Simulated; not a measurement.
Geometry relaxation of MoS3 (part 3 of 3)

MoS3 (slab, 4 atoms in the cell); DFT PBE+D3(BJ), scalar-relativistic, plane waves, PAW, PAW set soft_1, spin-polarised; cutoff 420 eV, 9×9×1 k-mesh, Gaussian smearing of 0.1 eV, collinear spins. The structure derives from an entry of the Crystallography Open Database. The input holds or restrains some coordinates.

Geometry of the input (Å; fractional positions):
```
3.1347  0.0000  0.0000
-1.5673  2.7147  0.0000
0.0000  0.0000  18.7188
S  0.0000  0.0000  0.2137
Mo 0.6667  0.3333  0.2997
S  0.3333  0.6667  0.3856
S  0.3333  0.6667  0.4978
```

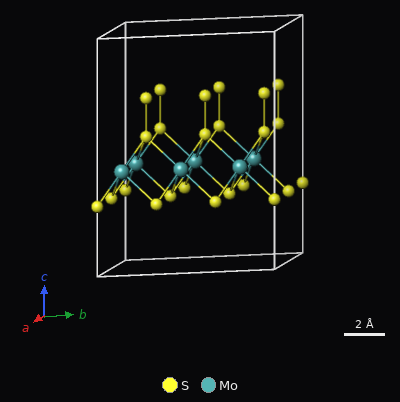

Figure 1. The geometry at step 2 of the log (ball-and-stick view of the 2 × 3 repeat of the cell, with the vacuum cut short, seen slightly off an axis).

## Output, continued
```
relax step   3: F+E_penalty+E_count = -7664.30144793 eV  Δ(F+E_penalty+E_count) = +6.131e-4 eV  max|allowed force component| = 1.466e0 eV/Å  Δτ_max = 0.1160 Å  (11 SCF iters, dr2 threshold 8.20e-5 eV, rejected (line search))
efield: sawtooth ramp at fractional position 0.8358 (handed on by an earlier solve), width 0.0400; the density the first Hamiltonian is built on has a dipole p = 0.039 e·Å; the dipole correction subtracts the counter field D = 4.40e-2 V/Å, which shifts the + side's vacuum level by -0.82 eV against the − side's; the planar-averaged density in the ramp window peaks in size at 1.3e-6 e/Å³
preconditioner: auto → none  [insulator: Δε(μ)=0.242 eV  Ē_g=8.619 eV  σ=0.100 eV  W_gap=0.91  n_scr=12 (ndim 8)  ℏωp=14.4 eV  f_vac=0.545  D(μ)=0.35/eV (n_scr^D=2)  ε∞_Penn≈3.8]
preconditioner: auto → LDOS  [metal: Δε(μ)=0.026 eV  Ē_g=8.542 eV  σ=0.100 eV  W_gap=0.15  n_scr=12 (ndim 8)  ℏωp=14.4 eV  f_vac=0.545  D(μ)=1.67/eV (n_scr^D=8)]
spin=Collinear: LDOS preconditioning applied to the charge; magnetization (m = ρ↑ − ρ↓) channel mixes plain (no charge-response kernel on spin).
density mixer auto → msr1: a metal under ldos (density of states about μ 1.00 of a free-electron gas's, 12 screened modes)
the starting moments were not kept: the SCF closed with an absolute magnetisation of 6.9e-6 μB, where they sum to 2 μB in size (1 site). That is at most 0.1 of that sum. Measured as dr2_m measures the in/out step, that magnetisation stands 4.3e-12 eV from none, at or under the dr2_threshold of 1.0e-7 eV: it is no larger than a step whose dr2_m would equal this threshold.
SCF 4 converged in 13 iterations: F = -7664.339346 eV  dr2 = 1.50e-11
relax step   4: F+E_penalty+E_count = -7664.33934641 eV  Δ(F+E_penalty+E_count) = -3.729e-2 eV  max|allowed force component| = 7.191e-2 eV/Å  Δτ_max = 0.0580 Å  (13 SCF iters, accepted)
SCF iter   1: F=—  HF=-7664.339428 eV  |F-HF|=—  |Δ(HF+E_count)|=         —  Δρ=1.55e-4 (↑1.23e-4 ↓1.55e-4)  dr2=3.39e-4  dr2_m=1.29e-5  M=-0.000 μB ∫|m|=0.002 μB  β_m=0.30  ethr=1.28e-5  p=0.036 e·Å  D=4.10e-2 V/Å  ΔV_dip=-0.77 eV  dr2_dipole=9.78e-5  V_vac-E_F(+/−)=4.31/5.08 eV  ⟨swp⟩=2.0  Hψ=1011  notcnv=0
efield: sawtooth ramp at fractional position 0.8358 (handed on by an earlier solve), width 0.0400; the density the first Hamiltonian is built on has a dipole p = 0.036 e·Å; the dipole correction subtracts the counter field D = 4.10e-2 V/Å, which shifts the + side's vacuum level by -0.77 eV against the − side's; the planar-averaged density in the ramp window peaks in size at 1.3e-6 e/Å³
preconditioner: auto → none  [insulator: Δε(μ)=0.193 eV  Ē_g=8.624 eV  σ=0.100 eV  W_gap=0.83  n_scr=12 (ndim 8)  ℏωp=14.4 eV  f_vac=0.545  D(μ)=0.66/eV (n_scr^D=4)  ε∞_Penn≈3.8]
SCF iter   2: F=—  HF=-7664.339524 eV  |F-HF|=—  |Δ(HF+E_count)|=   9.58e-5  Δρ=2.54e-4 (↑2.54e-4 ↓2.51e-4)  dr2=4.98e-3  dr2_m=6.99e-6  M=-0.000 μB ∫|m|=0.002 μB  β_m=0.30  ethr=1.06e-6  p=0.040 e·Å  D=4.55e-2 V/Å  ΔV_dip=-0.85 eV  dr2_dipole=1.88e-3  V_vac-E_F(+/−)=4.25/5.10 eV  ⟨swp⟩=2.0  Hψ=892  notcnv=0  κ⁻¹=1.0e0(r=1)
density mixer auto → broyden: gapped, with few screened modes (density of states about μ 0.92 of a free-electron gas's, 12 screened modes)
SCF iter   3: F=—  HF=-7664.339416 eV  |F-HF|=—  |Δ(HF+E_count)|=   1.08e-4  Δρ=8.82e-5 (↑8.82e-5 ↓8.60e-5)  dr2=7.15e-5  dr2_m=6.37e-6  M=-0.000 μB ∫|m|=0.002 μB  β_m=0.30  ethr=1.06e-6  p=0.037 e·Å  D=4.17e-2 V/Å  ΔV_dip=-0.78 eV  dr2_dipole=1.11e-6  V_vac-E_F(+/−)=4.30/5.08 eV  ⟨swp⟩=2.1  Hψ=674  notcnv=0  κ⁻¹=6.0e-3(r=2)
SCF iter   4: F=—  HF=-7664.339425 eV  |F-HF|=—  |Δ(HF+E_count)|=   9.27e-6  Δρ=7.13e-5 (↑7.02e-5 ↓7.13e-5)  dr2=2.09e-5  dr2_m=4.97e-6  M=-0.000 μB ∫|m|=0.002 μB  β_m=0.30  ethr=2.23e-7  p=0.037 e·Å  D=4.20e-2 V/Å  ΔV_dip=-0.79 eV  dr2_dipole=7.91e-6  V_vac-E_F(+/−)=4.30/5.09 eV  ⟨swp⟩=2.1  Hψ=622  notcnv=0  κ⁻¹=6.1e-4(r=3)
SCF iter   5: F=—  HF=-7664.339443 eV  |F-HF|=—  |Δ(HF+E_count)|=   1.83e-5  Δρ=4.94e-5 (↑4.94e-5 ↓4.87e-5)  dr2=4.89e-6  dr2_m=2.65e-6  M=-0.000 μB ∫|m|=0.001 μB  β_m=0.30  ethr=6.52e-8  p=0.037 e·Å  D=4.16e-2 V/Å  ΔV_dip=-0.78 eV  dr2_dipole=6.55e-7  V_vac-E_F(+/−)=4.30/5.08 eV  ⟨swp⟩=2.1  Hψ=725  notcnv=0  κ⁻¹=2.4e-4(r=4)
SCF iter   6: F=—  HF=-7664.339458 eV  |F-HF|=—  |Δ(HF+E_count)|=   1.41e-5  Δρ=2.49e-5 (↑2.49e-5 ↓2.18e-5)  dr2=3.13e-7  dr2_m=6.89e-7  M=-0.000 μB ∫|m|=0.001 μB  β_m=0.30  ethr=1.53e-8  p=0.036 e·Å  D=4.14e-2 V/Å  ΔV_dip=-0.77 eV  dr2_dipole=2.80e-8  V_vac-E_F(+/−)=4.31/5.08 eV  ⟨swp⟩=2.1  Hψ=792  notcnv=0  κ⁻¹=2.0e-5(r=5)
SCF iter   7: F=—  HF=-7664.339461 eV  |F-HF|=—  |Δ(HF+E_count)|=   3.20e-6  Δρ=9.10e-6 (↑8.64e-6 ↓9.10e-6)  dr2=8.46e-7  dr2_m=9.00e-8  M=0.000 μB ∫|m|=0.000 μB  β_m=0.30  ethr=9.77e-10  p=0.036 e·Å  D=4.12e-2 V/Å  ΔV_dip=-0.77 eV  dr2_dipole=2.15e-7  V_vac-E_F(+/−)=4.31/5.08 eV  ⟨swp⟩=3.4  Hψ=1084  notcnv=0  κ⁻¹=1.6e-6(r=6)
SCF iter   8: F=—  HF=-7664.339461 eV  |F-HF|=—  |Δ(HF+E_count)|=   2.51e-7  Δρ=5.15e-6 (↑5.15e-6 ↓4.83e-6)  dr2=6.99e-7  dr2_m=1.42e-8  M=0.000 μB ∫|m|=0.000 μB  β_m=0.53  ethr=9.77e-10  p=0.036 e·Å  D=4.11e-2 V/Å  ΔV_dip=-0.77 eV  dr2_dipole=1.90e-7  V_vac-E_F(+/−)=4.31/5.08 eV  ⟨swp⟩=2.3  Hψ=781  notcnv=0  κ⁻¹=4.9e-7(r=7)
SCF iter   9: F=—  HF=-7664.339461 eV  |F-HF|=—  |Δ(HF+E_count)|=   1.18e-8  Δρ=1.60e-6 (↑1.60e-6 ↓1.04e-6)  dr2=9.58e-9  dr2_m=1.86e-9  M=0.000 μB ∫|m|=0.000 μB  β_m=0.51  ethr=9.77e-10  p=0.036 e·Å  D=4.12e-2 V/Å  ΔV_dip=-0.77 eV  dr2_dipole=2.58e-9  V_vac-E_F(+/−)=4.31/5.08 eV  ⟨swp⟩=2.2  Hψ=673  notcnv=0  κ⁻¹=1.0e-7(r=8)
iter 10 did not close the SCF: its close was put off for a magnetic moment that had not settled (scf_convergence_deferred on its scf_iter line)
SCF iter  10: F=-7664.339461 eV  HF=-7664.339461 eV  |F-HF|=1.38e-9  |Δ(HF+E_count)|=   1.02e-8  Δρ=4.21e-7 (↑4.21e-7 ↓3.26e-7)  dr2=1.39e-9  dr2_m=4.70e-11  M=0.000 μB ∫|m|=0.000 μB  β_m=0.51  ethr=2.99e-11  p=0.036 e·Å  D=4.12e-2 V/Å  ΔV_dip=-0.77 eV  dr2_dipole=2.57e-10  V_vac-E_F(+/−)=4.31/5.08 eV  ⟨swp⟩=11.8  Hψ=4068  notcnv=0  κ⁻¹=3.2e-8(r=8)
SCF iter  11: F=-7664.339461 eV  HF=-7664.339461 eV  |F-HF|=1.37e-9  |Δ(HF+E_count)|=  1.66e-10  Δρ=2.28e-7 (↑2.28e-7 ↓1.43e-7)  dr2=1.06e-9  dr2_m=1.62e-11  M=0.000 μB ∫|m|=0.000 μB  ethr=4.35e-12  p=0.036 e·Å  D=4.12e-2 V/Å  ΔV_dip=-0.77 eV  dr2_dipole=3.77e-10  V_vac-E_F(+/−)=4.31/5.08 eV  ⟨swp⟩=6.7  Hψ=3103  notcnv=0
the starting moments were not kept: the SCF closed with an absolute magnetisation of 5.8e-6 μB, where they sum to 2 μB in size (1 site). That is at most 0.1 of that sum. Measured as dr2_m measures the in/out step, that magnetisation stands 4.8e-12 eV from none, at or under the dr2_threshold of 1.0e-7 eV: it is no larger than a step whose dr2_m would equal this threshold.
SCF 5 converged in 11 iterations: F = -7664.339461 eV  dr2 = 1.06e-9
relax step   5: F+E_penalty+E_count = -7664.33946101 eV  Δ(F+E_penalty+E_count) = -1.146e-4 eV  max|allowed force component| = 7.068e-3 eV/Å  Δτ_max = 0.0035 Å  (11 SCF iters, accepted)
WARN: The input density's exchange-correlation potential varies sharply where the density is thin. Do not read a vacuum level from v_tot or v_xc, or from such a field of the output density. On a cell that repeats whose density bears no net charge and no dipole along the vacuum's axis use v_es (v_loc + v_h of the components); under efield.dipole_correction with no amplitude use v_es + v_field, which holds any external_charges[].barrier, or the levels of the report's work_function block, which leave it out; under a non-zero efield.amplitude the vacuum is tilted and has no level; on a cell that repeats and bears such a dipole with no correction it is tilted too, and efield.dipole_correction with no amplitude gives each side of its ramp a level where efield: is served; in a cell that repeats whose density bears a net charge (total_charge, or a fill off its count) it is curved and has none; of a slab under crystal.periodic whose density bears no net charge use v_es, which has a level on each side, short of where the two are joined; of another it falls or rises all the way out and has none; of a slab beside external_charges read slab_vacuum_level instead, which it has where they leave it neutral. The grid or the basis barely resolves most such structure, and the values can differ between equally converged runs; as a rule a tighter scf.convergence.dr2_threshold does not remove it. Where the density itself ripples (under the LDA too) a higher basis.ecutwfc lessens it. The files hold the spikes' plane waves up to the density's cutoff. Files: v_tot and the like, and their columns of v_z.tsv (output.write_potential); v_xc and the like, and their columns of v_comp_z.tsv (output.write_potential_components); where files of the output density stand in their place, no point of their own thin density is over the threshold below, and this is of outcome.potential() and, of a run that writes arrays (npy), the arrays of these names. Measured: with its Gaussian average of σ = 0.25 Å subtracted twice, the exchange-correlation potential is over 0.1 eV at 4 of the grid points where the equally averaged density (valence and model cores) is under 1e-3 e/Å³, and 0.167 eV at the most among them, at an averaged density of 3.7e-8 e/Å³. See output.write_potential in the manual, Limitations
SCF converged after 11 iterations
Stability not checked: this state was not tested for a lower state beside it, because the mixer in use, unlike msr1, does not test its closes by its own steps (another_mixer; see scf.mixing.algorithm and scf.lower_state_search)
Magnetization: 0.0000 μB (16.0000 up, 16.0000 down)
Absolute magnetization: 0.0000 μB (∫|ρ↑−ρ↓|, with the PAW one-centre terms)
Spin contamination: 0.0000 ħ² per cell (⟨S²⟩ above its minimum at these occupations)
Per-site moments (μB) at R_I (Å): [(-4.015949949998306e-7, 0.9990263250193173), (-1.5830911739452904e-7, 0.9990263250193173), (-6.529561587398831e-7, 0.7949362103577408), (1.6462727869065277e-6, 0.7949362103577408)]
Free energy (F): -7664.339461 eV
Harris-Foulkes:  -7664.339461 eV  (|F-HF|=1.37e-9)
Internal energy: -7664.336237 eV  (E = F + TS)
E sigma→0 (E₀):  -7664.337849 eV
Entropy (-TS):   -0.003224 eV (-0.806 meV/atom)
Fermi energy:    2.023716 eV
Dipole field:    D = 0.041210 V/Å  (p = 0.036277 e·Å, saw-weighted, corrected)
Work function:   Φ+ = 4.3127 eV   Φ− = 5.0841 eV
Levels:          The Fermi level and band energies are counted from a zero that moves with the ramp; work functions are not
--- Per-component energies (eV) ---
  E_band       = -424.767727
  E_kinetic    = 743.993911
  E_local      = -16993.650505  (includes V_loc(G=0)·N_el)
  E_nonlocal   = 252.458916
  E_hartree    = 8114.789838
  E_xc         = -443.524797
  E_vxc        = -468.757943  (∫ρ·V_xc dr)
  E_paw        = -5037.654875  (= ΣΔE_a)
  E_vpaw       = -188.900769  (= ΣTr[D̂ρ^β])
  E_aug_tail   = 0.000045  (compensation charges beyond the density's cutoff)
  E_efield     = 0.000747  (sawtooth field / dipole correction)
  E_vefield    = 0.511712  (∫n·V_field dr)
  E_ewald      = 5700.659325
  E_disp       = -1.408843  (pairwise vdW)
  E_smearing   = -0.003224  (= −TS)
  E_closure    = -0.000000  (closes the sum)
  Σ components = -7664.339461   (vs F -7664.339461, Δ=0.00e0)
--- Forces (eV/Å), atoms counted from 1 ---
  atom   1  S     -0.00000000     0.00000000     0.57053044
  atom   2  Mo     0.00000000     0.00000000    -0.55825975
  atom   3  S      0.00000000     0.00000000    -0.01934575
  atom   4  S      0.00000000     0.00000000     0.00706804
  max |Σ_I F_I| component: 7.02e-6 eV/Å
--- Band table (eV; the first three rows and the last of 24) ---
  k-point 0 ↑: bands = ["-59.5521", "-33.7203", "-33.4789", "-33.4789", "-15.4306", "-12.4133", "-10.5744", "-5.3951", "-2.7708", "-1.9467", "-1.9467", "0.2285", "0.6632", "0.6632", "1.2722", "1.2722", "3.1189", "3.1189", "4.2207", "5.3710", "5.3710"]
  k-point 1 ↑: bands = ["-59.5467", "-33.7100", "-33.5309", "-33.4907", "-15.2982", "-12.2543", "-10.4694", "-5.2292", "-2.9690", "-2.1814", "-1.8967", "-0.3431", "0.1876", "0.4514", "1.2145", "1.5480", "2.6709", "3.1790", "4.3668", "4.9123", "5.2764"]
  k-point 2 ↑: bands = ["-59.5331", "-33.6845", "-33.6602", "-33.5205", "-14.9410", "-11.8296", "-10.1706", "-4.8599", "-3.5913", "-2.7423", "-1.9435", "-1.5117", "-0.2096", "0.2023", "0.5334", "1.6524", "2.3290", "3.2609", "4.0007", "5.2305", "5.3531"]
  k-point 11 ↓: bands = ["-59.5003", "-33.7815", "-33.7788", "-33.6202", "-13.8979", "-10.6079", "-9.1282", "-4.8521", "-4.5484", "-3.9184", "-3.5433", "-2.4957", "-1.8267", "-1.1860", "-0.3853", "1.7001", "2.5621", "3.0532", "3.9940", "5.2649", "6.9179"]
--- Relaxed structure (5 steps of the walk, 4 accepted, 0 SCFs on fresh bases) ---
  F+E_penalty+E_count = -7664.33946101 eV   max|allowed force component| = 7.068e-3 eV/Å
  atoms:
    - { symbol: S, position: [-1.8503717076008884e-17, -3.238150488543893e-17, 0.2136890454] }
    - { symbol: Mo, position: [0.6666666666666666, 0.33333333333333326, 0.2996665199] }
    - { symbol: S, position: [0.33333333333333326, 0.6666666666666665, 0.3856439944] }
    - { symbol: S, position: [0.33333333333333326, 0.6666666666666665, 0.4885950004431549] }
--- Löwdin populations: 4 sites ---
  site symbol       q [e]    m [muB]
     0      S      6.0443    -0.0000
     1     Mo     13.8418    -0.0000
     2      S      5.7234    -0.0000
     3      S      6.0714     0.0000
  spilling = 0.009970 (of n_electrons = 32.000000)
```

## File populations.tsv
```
# site	symbol	l	j	q_up	q_dn
# orbitals = lowdin
# n_electrons = 32.000000
# spilling = 0.009970
0	S	0_3S	-	0.882948	0.882948
0	S	1_3P	-	2.139200	2.139200
1	Mo	0_4S	-	0.977365	0.977365
1	Mo	0_5S	-	0.266330	0.266330
1	Mo	1_4P	-	2.996231	2.996231
1	Mo	2_4D	-	2.680968	2.680968
2	S	0_3S	-	0.789325	0.789326
2	S	1_3P	-	2.072385	2.072386
3	S	0_3S	-	0.919569	0.919569
3	S	1_3P	-	2.116155	2.116152
```

## Trajectory as extended XYZ (Å, eV, eV/Å), 5 frames, from step=1 to step=5
```
4
Lattice="3.1347 0.0000 0.0000 -1.5673 2.7147 0.0000 0.0000 0.0000 18.7188" Properties=species:S:1:pos:R:3:forces:R:3 step=1 energy=-7664.10428
S     0.0000    0.0000    4.0000    0.0000   0.0000   0.4293
Mo    1.5673    0.9049    5.6094    0.0000   0.0000  -0.1780
S     0.0000    1.8098    7.2188    0.0000   0.0000   1.9493
S     0.0000    1.8098    9.3188    0.0000   0.0000  -2.2006
4
Lattice="3.1347 0.0000 0.0000 -1.5673 2.7147 0.0000 0.0000 0.0000 18.7188" Properties=species:S:1:pos:R:3:forces:R:3 step=2 energy=-7664.30206
S     0.0000    0.0000    4.0000    0.0000   0.0000   0.5438
Mo    1.5673    0.9049    5.6094    0.0000   0.0000  -0.4548
S     0.0000    1.8098    7.2188    0.0000   0.0000   1.0563
S     0.0000    1.8098    9.2074    0.0000   0.0000  -1.1456
4
Lattice="3.1347 0.0000 0.0000 -1.5673 2.7147 0.0000 0.0000 0.0000 18.7188" Properties=species:S:1:pos:R:3:forces:R:3 step=3 energy=-7664.30145 accepted=F
S     0.0000    0.0000    4.0000    0.0000   0.0000   0.5789
Mo    1.5673    0.9049    5.6094    0.0000   0.0000  -0.6265
S     0.0000    1.8098    7.2188    0.0000   0.0000  -1.4182
S     0.0000    1.8098    9.0914    0.0000   0.0000   1.4657
4
Lattice="3.1347 0.0000 0.0000 -1.5673 2.7147 0.0000 0.0000 0.0000 18.7188" Properties=species:S:1:pos:R:3:forces:R:3 step=4 energy=-7664.33935
S     0.0000    0.0000    4.0000    0.0000   0.0000   0.5695
Mo    1.5673    0.9049    5.6094    0.0000   0.0000  -0.5531
S     0.0000    1.8098    7.2188    0.0000   0.0000   0.0555
S     0.0000    1.8098    9.1494    0.0000   0.0000  -0.0719
4
Lattice="3.1347 0.0000 0.0000 -1.5673 2.7147 0.0000 0.0000 0.0000 18.7188" Properties=species:S:1:pos:R:3:forces:R:3 step=5 energy=-7664.33946
S     0.0000    0.0000    4.0000    0.0000   0.0000   0.5705
Mo    1.5673    0.9049    5.6094    0.0000   0.0000  -0.5583
S     0.0000    1.8098    7.2188    0.0000   0.0000  -0.0193
S     0.0000    1.8098    9.1459    0.0000   0.0000   0.0071
```

## Key numbers

```csv
quantity,value
outcome,converged under the restraints of the input
electrons treated,32
free energy,−7664.3395 eV
"vacuum level above the Fermi level, top face",4.31 eV
"vacuum level above the Fermi level, bottom face",5.08 eV
Fermi energy,2.024 eV
gap on the k-point mesh,0.20 eV
net moment of the cell,0.00 μB
integrated absolute moment,0.00 μB
final volume,159.29 Å³
work function (upper face),4.31 eV
"largest force (length of the vector) at the end, held atoms and coordinates included",0.571 eV/Å
hardware,"1 thread of Intel Xeon (Granite Rapids), 32 GiB of memory available, shared host"
wall time,39 s
peak memory,0.47 GiB
```

## Notes

The program warns: starting moments were lost or changed; the exchange-correlation potential is rough where the density is thin.
